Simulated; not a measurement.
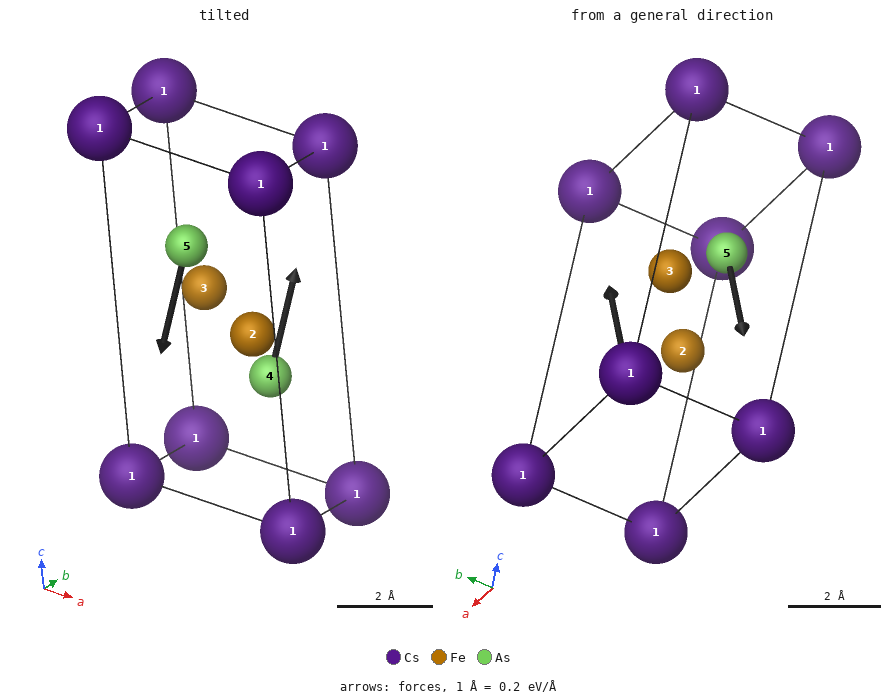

Crystal structure, spheres-only style, seen slightly off an axis and from a general direction. One cell (the run's own, in a reduced setting) is framed, with atoms on its boundary repeated. The arrows are the computed forces on the atoms.

System: CsFe2As2. The numbers come from an electronic-structure code, DFT PBEsol, scalar-relativistic, plane waves, PAW, using a kinetic-energy cutoff of 420 eV, k-points about 0.17 Å⁻¹ apart, Gaussian smearing of 0.1 eV, collinear spins.

Is the structure at a minimum of the energy?

Answer. No. The atoms still feel forces of up to about 0.41 eV/Å, far above a usual threshold of 0.01 to 0.03 eV/Å.

Find the atom with the largest force.

Answer. As4 and As5, about 0.41 eV/Å.

It derives from a structure listed in the Materials Project. Earlier steps of the study may have refined or changed the cell and positions. It was the input of a calculation with the program.

Time and hardware: the PBEsol single point behind this (5 atoms in its input) took 5.3 min (wall time) on 2 threads of Arm Neoverse V2, with a peak memory of 3 GiB. The host was shared with other jobs. The program was a development build.
